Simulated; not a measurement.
System: RbAuI$_{3}$.

```xyz
20
Lattice="6.5992 0.0000 11.8060 0.0000 8.0053 0.0000 -8.8347 0.0000 0.1692" Properties=species:S:1:pos:R:3 pbc="T T T"
Au    0.0000    0.0000    0.0000
Au    3.2996    4.0026    5.9030
Au   -4.4173    4.0026    0.0846
Au   -1.1177    0.0000    5.9876
Rb   -0.4949    4.0026    2.6611
Rb    2.8047    0.0000    8.5641
Rb   -5.0402    0.0000    3.4111
Rb   -1.7406    4.0026    9.3141
I    -6.9793    1.8838    0.5999
I    -3.6797    5.8864    6.5029
I     1.4442    5.8864    5.4723
I     4.7438    1.8838   11.3753
I     1.4442    2.1188    5.4723
I     4.7438    6.1215   11.3753
I    -6.9793    6.1215    0.5999
I    -3.6797    2.1188    6.5029
I    -4.2209    4.0026    2.6748
I    -0.9213    0.0000    8.5778
I    -1.3142    0.0000    3.3974
I     1.9854    4.0026    9.3004
```

Space group C2/m.

These are results of DFT, PAW plane waves, r2SCAN, not measurements.

### What will maps of the valence pseudo-density and electron localisation function show?

Au–I (2.60 Å): ρ at the midpoint is about 0.55 e/Å³; the ELF is about 0.50 at the midpoint.

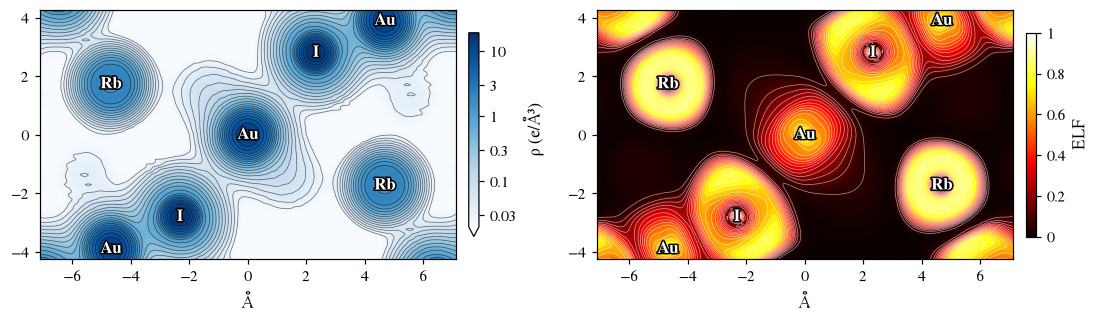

Computed valence pseudo-density and electron localisation function on the (010) plane of the conventional cell, in this order. 

In a PAW calculation such maps are meaningful between the atoms, not at the nuclei.

The run behind this (10 atoms in its input) took 6.2 min of wall time on 2 threads of Arm Neoverse V2. Launch command: `dft run input.yaml --threads 2 --pin off --max-ram 3584MiB --backend cpu --events-out ev --progress --plain --runs-dir out`. The host was shared, and the program was a development build.
